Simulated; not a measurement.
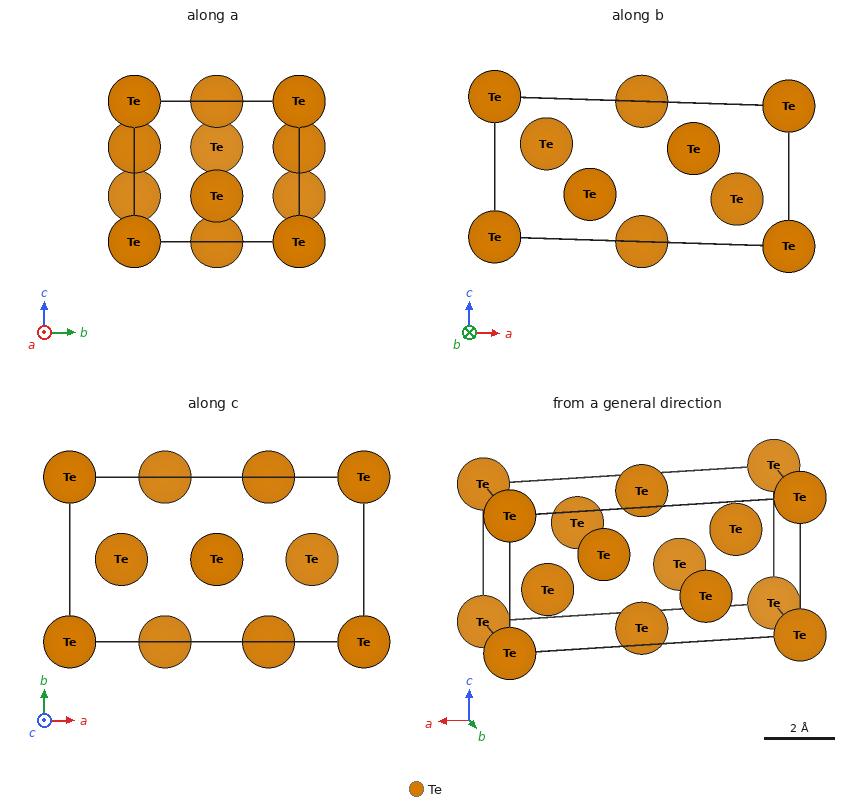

This spheres-only model is shown along the a axis, along the b axis, along the c axis and from a general direction. The lines enclose the conventional unit cell; boundary atoms appear with their images.

The cell is given by a = 8.47 Å, b = 4.74 Å, c = 4.04 Å, α = 90.00°, β = 91.85°, γ = 90.00°.

Question: How many atoms does the box hold, once sharing is allowed for?

Answer: 6 (tellurium), counting shared atoms by their share.

Question: To which lattice type does it belong?

Answer: Base-centred monoclinic.

Question: Name the space group.

Answer: C2/m (No. 12), with Te on 4i and Te on 2a.

The initial geometry was a structure as deposited in the Crystallography Open Database. The cell was then strained or its atoms displaced on purpose. It was run through an electronic-structure code as a DFT input.

At this level of theory the cell isn't at rest (compressed, at 8 GPa), so its distances can differ from those at equilibrium, the more so the softer the solid.

The run behind this (3 atoms in its input) took 16 s on one thread of AMD EPYC 7R32 (Zen 2), with a peak memory of 0.6 GiB. The host was shared with other jobs. The program was a development build.
